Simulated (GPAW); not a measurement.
# Sn2Pt (Fm-3m) in GPAW: notebook

The runs below take Sn2Pt through band structure, with PBEsol, LDA.

Program: GPAW 26.7.0. These are calculated values, not measurements. Logs are shortened: lines on timing, memory, paths and dates and some standing lists are left out, and cuts for length are marked. The log counts tension as positive stress, the text compression.

## 1. Starting point

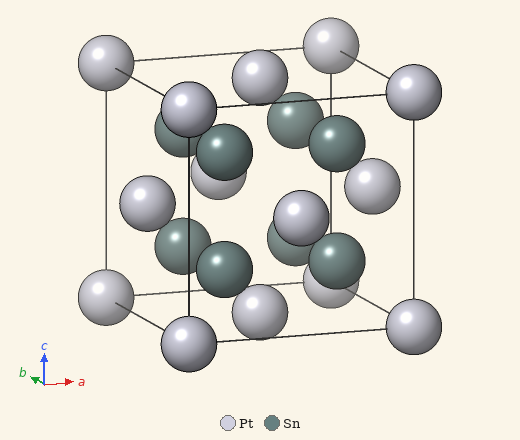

The structure, seen slightly off an axis (platinum light grey, tin teal).

## 2. Band structure, PBEsol

File run.py:

```python
from ase import Atoms
from ase.dft.bandgap import bandgap
from ase.io import write
from ase.units import GPa
from gpaw import GPAW, PW, setup_paths

setup_paths.insert(0, '.')

atoms = Atoms(['Pt', 'Sn', 'Sn'],
              cell=[[0.0, 3.2125, 3.2125],
                    [3.2125, 0.0, 3.2125],
                    [3.2125, 3.2125, 0.0]],
              scaled_positions=[[0.0, 0.0, 0.0],
                                [0.75, 0.75, 0.75],
                                [0.25, 0.25, 0.25]],
              pbc=True)

calc = GPAW(mode=PW(600),
            xc='PBEsol',
            kpts={'size': (7, 7, 7), 'gamma': True},
            occupations={'name': 'fermi-dirac', 'width': 0.05},
            nbands=36,
            convergence={'density': 1e-05, 'energy': 1e-05},
            maxiter=150,
            txt='gpaw.txt')
atoms.calc = calc
energy = atoms.get_potential_energy()
forces = atoms.get_forces()
stress = atoms.get_stress()
calc.write('gs.gpw')
write('result.traj', atoms)
print(f'Energy: {energy:.6f} eV')
print('Forces (eV/A):')
print(forces.round(4))
print('Stress (GPa):', (stress / GPa).round(3))
print('Fermi level:', round(calc.get_fermi_level(), 4), 'eV')
print(f'Gap: {bandgap(calc)[0]:.4f} eV, direct: {bandgap(calc, direct=True)[0]:.4f} eV')

path = atoms.cell.bandpath('GXWKGLUWLK,UX', npoints=100, eps=1e-4)
bs_calc = calc.fixed_density(kpts=path, symmetry='off', nbands=53,
                             convergence={'bands': 'CBM+6.0', 'eigenstates': 1e-6}, txt='bands.txt')
bs = bs_calc.band_structure()
bs.write('bs.json')
print(f'Gap on the path: {bandgap(bs_calc)[0]:.4f} eV')
```

Potentials or basis: PAW data sets generated in the run's folder for this functional, pw.

Launch:

```sh
$ gpaw-setup -f PBEsol Pt Sn
$ OMP_NUM_THREADS=1 python run.py
```

gpaw.txt:

```text
__  _  _
 | _ |_)|_||  |
 |__||  | ||/\| - 26.7.0

Input parameters:
  mode=PW(ecut=600.0),
  convergence={'density': 1e-05, 'energy': 1e-05},
  kpts=MonkhorstPack(size=(7, 7, 7), gamma=True),
  maxiter=150,
  nbands=36,
  occupations=Occupations(name='fermi-dirac', width=0.05),
  xc=XC(name='PBEsol')

Diagonalizing LCAO Hamiltonian
Converting LCAO to pw mode

                      Sn

            Sn

       Pt

Atoms  # Å, Bohr magnetons
|   | symbol |        x |        y |        z |    initial magnetic moments |
|---|--------|----------|----------|----------|-----------------------------|
| 0 |     Pt | 0.000000 | 0.000000 | 0.000000 | ( 0.0000,  0.0000,  0.0000) |
| 1 |     Sn | 4.818750 | 4.818750 | 4.818750 | ( 0.0000,  0.0000,  0.0000) |
| 2 |     Sn | 1.606250 | 1.606250 | 1.606250 | ( 0.0000,  0.0000,  0.0000) |

Unit cell  # Å
| periodic |        x |        y |        z |  lengths |    angles |
|----------|----------|----------|----------|----------|-----------|
|      yes | 0.000000 | 3.212500 | 3.212500 | 4.543161 | 60.000000 |
|      yes | 3.212500 | 0.000000 | 3.212500 | 4.543161 | 60.000000 |
|      yes | 3.212500 | 3.212500 | 0.000000 | 4.543161 | 60.000000 |

Number of symmetries: 48
Symmetry operations  # r_c * U_cc + t_c -> r_c
|    | kind |            matrix            |
|----|------|------------------------------|
|  0 |  σ   |  1, 0, 0,  1, 0,-1,  1,-1, 0 |
|  1 |  C2  |  1, 0, 0,  1,-1, 0,  1, 0,-1 |
|  2 |  E   |  1, 0, 0,  0, 1, 0,  0, 0, 1 |
|  3 |  σ   |  1, 0, 0,  0, 0, 1,  0, 1, 0 |
|  4 |  C4  |  1, 0,-1,  1, 0, 0,  1,-1, 0 |
|  5 |  S6  |  1, 0,-1,  1,-1, 0,  1, 0, 0 |
|  6 |  σ   |  1, 0,-1,  0, 1,-1,  0, 0,-1 |
|  7 |  C3  |  1, 0,-1,  0, 0,-1,  0, 1,-1 |
|  8 |  S6  |  1,-1, 0,  1, 0, 0,  1, 0,-1 |
|  9 |  C4  |  1,-1, 0,  1, 0,-1,  1, 0, 0 |
| 10 |  C3  |  1,-1, 0,  0,-1, 1,  0,-1, 0 |
| 11 |  σ   |  1,-1, 0,  0,-1, 0,  0,-1, 1 |
| 12 |  σ   |  0, 1, 0,  1, 0, 0,  0, 0, 1 |
| 13 |  C4  |  0, 1, 0,  0, 1,-1, -1, 1, 0 |
| 14 |  C3  |  0, 1, 0,  0, 0, 1,  1, 0, 0 |
| 15 |  S6  |  0, 1, 0, -1, 1, 0,  0, 1,-1 |
| 16 |  C2  |  0, 1,-1,  1, 0,-1,  0, 0,-1 |
| 17 |  σ   |  0, 1,-1,  0, 1, 0, -1, 1, 0 |
| 18 |  S4  |  0, 1,-1,  0, 0,-1,  1, 0,-1 |
| 19 |  C4  |  0, 1,-1, -1, 1, 0,  0, 1, 0 |
| 20 |  C3  |  0, 0, 1,  1, 0, 0,  0, 1, 0 |
| 21 |  σ   |  0, 0, 1,  0, 1, 0,  1, 0, 0 |
| 22 |  S6  |  0, 0, 1,  0,-1, 1, -1, 0, 1 |
| 23 |  C4  |  0, 0, 1, -1, 0, 1,  0,-1, 1 |
| 24 |  S4  |  0, 0,-1,  1, 0,-1,  0, 1,-1 |
| 25 |  C3  |  0, 0,-1,  0, 1,-1,  1, 0,-1 |
| 26 |  C2  |  0, 0,-1,  0,-1, 0, -1, 0, 0 |
| 27 |  S6  |  0, 0,-1, -1, 0, 0,  0,-1, 0 |
| 28 |  S4  |  0,-1, 1,  1,-1, 0,  0,-1, 0 |
| 29 |  C4  |  0,-1, 1,  0, 0, 1, -1, 0, 1 |
| 30 |  C2  |  0,-1, 1,  0,-1, 0,  1,-1, 0 |
| 31 |  σ   |  0,-1, 1, -1, 0, 1,  0, 0, 1 |
| 32 |  C3  |  0,-1, 0,  1,-1, 0,  0,-1, 1 |
| 33 |  S6  |  0,-1, 0,  0, 0,-1, -1, 0, 0 |
| 34 |  S4  |  0,-1, 0,  0,-1, 1,  1,-1, 0 |
| 35 |  C2  |  0,-1, 0, -1, 0, 0,  0, 0,-1 |
| 36 |  C2  | -1, 1, 0,  0, 1, 0,  0, 1,-1 |
| 37 |  S6  | -1, 1, 0,  0, 1,-1,  0, 1, 0 |
| 38 |  S4  | -1, 1, 0, -1, 0, 1, -1, 0, 0 |
| 39 |  C3  | -1, 1, 0, -1, 0, 0, -1, 0, 1 |
| 40 |  S6  | -1, 0, 1,  0, 0, 1,  0,-1, 1 |
| 41 |  C2  | -1, 0, 1,  0,-1, 1,  0, 0, 1 |
| 42 |  C3  | -1, 0, 1, -1, 1, 0, -1, 0, 0 |
| 43 |  S4  | -1, 0, 1, -1, 0, 0, -1, 1, 0 |
| 44 |  C2  | -1, 0, 0,  0, 0,-1,  0,-1, 0 |
| 45 |  i   | -1, 0, 0,  0,-1, 0,  0, 0,-1 |
| 46 |  σ   | -1, 0, 0, -1, 1, 0, -1, 0, 1 |
| 47 |  C2  | -1, 0, 0, -1, 0, 1, -1, 1, 0 |

BZ-sampling:
  Number of BZ points: 343
  Number of IBZ points: 20

  Monkhorst-Pack size: [7, 7, 7]
  Monkhorst-Pack shift: [0, 0, 0]

K-points  # in reciprocal-cell coordinates
|     |                                coordinates |     weight |
|-----|--------------------------------------------|------------|
|   0 | (  0.00000000,   0.00000000,   0.00000000) | 0.00291545 |
|   1 | (  0.14285714,   0.14285714,   0.00000000) | 0.01749271 |
|   2 | (  0.14285714,   0.14285714,   0.14285714) | 0.02332362 |
|   3 | (  0.28571429,   0.14285714,   0.14285714) | 0.03498542 |
|   4 | (  0.28571429,   0.28571429,   0.00000000) | 0.01749271 |
|   5 | (  0.28571429,   0.28571429,   0.14285714) | 0.06997085 |
|   6 | (  0.28571429,   0.28571429,   0.28571429) | 0.02332362 |
|   7 | (  0.42857143,  -0.28571429,  -0.28571429) | 0.03498542 |
|   8 | (  0.42857143,   0.28571429,  -0.42857143) | 0.13994169 |
|   9 | (  0.42857143,   0.28571429,  -0.28571429) | 0.06997085 |
| ... |                                            |            |
|  19 | (  0.42857143,   0.42857143,   0.42857143) | 0.02332362 |

Plane wave coefficients: 2229
Cutoff: 600.0 eV

Spin-components: 1 (collinear spins)
Bands:           36
Projectors:      18
Spin-degeneracy: 2
Datatype:        complex128

Parallelization:
  kpt:    1
  domain: 1
  band:   1

Density:
  Valence electrons: 44.0
  Components: 1
  Grid points: [27 27 27]
  Charge: 0.0  # |e|

Potential:
  Grid points: [27 27 27]

species:
  Pt:
    name:    Platinum
    Z:       78.0
    valence: 16
    core:    62
    charge:  0.0  # [|e|]
    compensation charges:
      type: gauss
      rc: 0.41  # [Å]
      lmax: 2
    cutoffs:
      filter: 2.26  # [Å]
      core: 2.26  # [Å]
    projectors
    | kind |    occ | energy [eV] | rcut [Å] |
    |------|--------|-------------|----------|
    |   6s |  1.000 |      -5.666 |    1.307 |
    |   5p |  6.000 |     -56.073 |    1.371 |
    |   6p |  0.000 |      -0.783 |    1.371 |
    |   5d |  9.000 |      -6.179 |    1.307 |
    |    s |        |      21.545 |    1.307 |
    |    d |        |      21.032 |    1.307 |

    Using partial waves for Pt as LCAO basis

  Sn:
    name:    Tin
    Z:       50.0
    valence: 14
    core:    36
    charge:  0.0  # [|e|]
    compensation charges:
      type: gauss
      rc: 0.38  # [Å]
      lmax: 2
    cutoffs:
      filter: 2.23  # [Å]
      core: 2.35  # [Å]
    projectors
    | kind |    occ | energy [eV] | rcut [Å] |
    |------|--------|-------------|----------|
    |   5s |  2.000 |     -10.584 |    1.201 |
    |   5p |  2.000 |      -3.711 |    1.270 |
    |   4d | 10.000 |     -25.798 |    1.185 |
    |    s |        |      16.628 |    1.201 |
    |    p |        |      23.501 |    1.270 |
    |    d |        |       1.413 |    1.185 |

    Using partial waves for Sn as LCAO basis

Reference energy: -836107.397692  # eV

eigensolver:
  PPCG
  Converge bands: occupied
  niter=2

density mixing:
  MSR1-Mixer
  Pratt-step length: 0.05
  Maximum mixing coefficient: 0.75
  Old densities: 10
  SVD Regularization: 0.005
  Good broyden scale: 1.0
  Trust region scale: 1.0
  Backstep threshold: 4.0
  History deletion threshold: 6.0
  Fourier metric: weight=20.0, sigma=0.015

occupation numbers:
  Fermi-Dirac:
    width: 0.0500  # eV

poisson solver:
  ecut: 4800.0  # eV

xc functional:
  name: PBEsol with 2 nearest neighbor stencil

convergence criteria:
- Maximum integral of absolute [dens]ity change: 1e-05 electrons / valence electron
- Maximum [total energy] change in last 3 cyles: 1e-05 eV / valence electron
- Maximum integral of absolute [eigenst]ate change: 4e-08 eV^2 / valence electron
maximum number of iterations: 150

SCF iterations
|iter     | |      energy | eigst |  dens |
|---------|-|-------------|-------|-------|
|iter:   1| |  -18.073445 | +0.41 |       |
|iter:   2| |  -18.035503 | -1.66 | -1.31 |
|iter:   3| |  -17.627976 | -2.00 | -1.34 |
|iter:   4| |  -17.619314 | -2.99 | -2.06 |
|iter:   5| |  -17.613434 | -3.64 | -2.20 |
|iter:   6| |  -17.613584 | -4.19 | -2.67 |
|iter:   7| |  -17.613595c| -6.17 | -3.89 |
|iter:   8| |  -17.613596c| -6.57 | -4.09 |
|iter:   9| |  -17.613596c| -7.55c| -5.11c|

Converged in 9 steps
Energy contributions relative to reference atoms: (reference = -836107.397692)

Energy contributions:
  Kinetic:           5.500536
  Coulomb:          -5.614600
  Zero:             -0.600908
  External:          0.000000
  Xc:              -16.894127
  Entropy:          -0.008994
  Spinorbit:         0.000000
  ----------------------------
  Free energy:     -17.618093
  Extrapolated:    -17.613596

dipole moment: (-22.063386, -22.063386, -22.063386)  # |e|*Ang

Fermi level: 9.013
Eigenvalues  # (at kpt = [0.000, 0.000, 0.000])
| band index |      eig [eV] | occ [0-2] |
|------------|---------------|-----------|
|          0 |       -44.348 |     2.000 |
|        ... |               |           |
|         12 |       -12.534 |     2.000 |
|         13 |        -2.875 |     2.000 |
|         14 |         3.633 |     2.000 |
|         15 |         3.633 |     2.000 |
|         16 |         3.633 |     2.000 |
|         17 |         5.302 |     2.000 |
|         18 |         5.302 |     2.000 |
|         19 |         6.062 |     2.000 |
|         20 |        11.336 |     0.000 |
|         21 |        11.336 |     0.000 |
|         22 |        11.336 |     0.000 |
|         23 |        11.685 |     0.000 |
|         24 |        11.685 |     0.000 |
|         25 |        11.685 |     0.000 |
|         26 |        12.925 |     0.000 |
|         27 |        12.925 |     0.000 |
|        ... |               |           |
|         35 |        25.478 |     0.000 |

No gap
No difference between direct/indirect transitions

Forces  # eV/Ang
|        x |       y |        z |
|----------|---------|----------|
| -0.00000 | 0.00000 | -0.00000 |  # Pt   0
|  0.00000 | 0.00000 | -0.00000 |  # Sn   1
|  0.00000 | 0.00000 |  0.00000 |  # Sn   2

Stress tensor  # eV/Ang^3
|         x |         y |         z |
|-----------|-----------|-----------|
| -0.008179 | -0.000000 | -0.000000 |
| -0.000000 | -0.008179 |  0.000000 |
| -0.000000 |  0.000000 | -0.008179 |

# Writing to gs.gpw (mode='')
```

Wall time 2.5 min (1 thread of Arm Neoverse V2, shared host); peak memory 0.47 GiB.

Results:

| Property | Result |
| --- | --- |
| Free energy | -17.6181 eV |
| Pressure | 1.3 GPa |
| Band gap along the path | none (metal or under the smearing width) |

Levels at the corners of the path, in eV from the Fermi level:
```csv
point,band 18,band 19,band 20,band 21,band 22,band 23,band 24,band 25,band 26,band 27
Γ,-3.71,-3.71,-2.95,2.32,2.32,2.32,2.67,2.67,2.67,3.91
X,-4.00,-3.60,-3.59,-3.48,-3.48,-0.63,2.01,7.05,7.05,7.50
W,-3.99,-3.77,-3.77,-3.59,-2.32,2.11,2.11,4.28,4.94,6.38
K,-4.15,-4.11,-3.70,-3.06,-2.35,0.25,3.54,4.65,4.95,6.96
Γ,-3.71,-3.71,-2.95,2.32,2.32,2.32,2.67,2.67,2.67,3.91
L,-4.14,-3.67,-3.67,-0.74,-0.74,0.65,0.94,2.69,2.69,7.96
U,-4.15,-4.11,-3.70,-3.06,-2.35,0.25,3.54,4.65,4.95,6.96
W,-3.99,-3.77,-3.77,-3.59,-2.32,2.11,2.11,4.28,4.94,6.38
L,-4.14,-3.67,-3.67,-0.74,-0.74,0.65,0.94,2.69,2.69,7.96
K,-4.15,-4.11,-3.70,-3.06,-2.35,0.25,3.54,4.65,4.95,6.96
U,-4.15,-4.11,-3.70,-3.06,-2.35,0.25,3.54,4.65,4.95,6.96
X,-4.00,-3.60,-3.59,-3.48,-3.48,-0.63,2.01,7.05,7.05,7.50
```

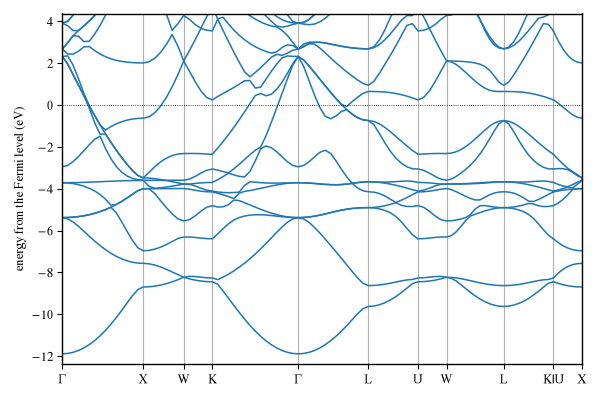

Bands along the path. Deeper bands lie below the picture.

Caveat: spin-orbit coupling is left out, which moves the levels of the heavy elements.

[end of part 1 of 2]
